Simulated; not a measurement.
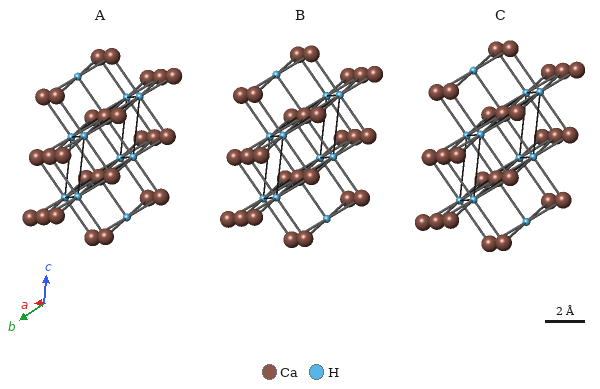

3 geometries from one relaxation of a crystal of CaH (set up in I4/mmm) (coarse preliminary run), in shuffled order. Style: ball-and-stick. Shown: the cell of the calculation, from a free direction.

Case: 1 H put on empty site 1 of 1 host cells, relaxed.

The calculation used DFT PBE, scalar-relativistic, plane waves, PAW. Settings: plane-wave cutoff 420 eV; k-point mesh 6 × 6 × 6; occupations gaussian; smearing width 0.1 eV; no spin polarisation; cell and atoms relaxed; force threshold 0.0325 eV/Å; at most 70 steps.

**Order the frames from highest to lowest energy.**

C, B, A. They are steps 0, 1, 4, at +0.152 eV per cell of the calculation, +17.1 meV per cell of the calculation relative to the last. The energy falls by 0.152 eV per cell of the calculation in 3 accepted moves (4 points after the start). All forces vanish by symmetry, so only the cell relaxes. The pressure goes from −4.98 to −0.10 GPa. The SCF was repeated once at an unchanged geometry on a basis and grid sized afresh for the cell, which shifted the energy by 1.5 meV per cell of the calculation at most. The atoms keep their places relative to the cell (all moves are under 0.005 Å). Cell: a = b = c 3.904 → 3.632 Å (−7.0 %). Volume −19.6 %. Some distances before and after: Ca–H 2.771 → 2.575 Å, Ca–H 2.751 → 2.561 Å. The space group stays I4/mmm (No. 139). The run took 2.7 s on 2 threads of Arm Neoverse V2, with other jobs on the host, peak memory 0.3 GiB.
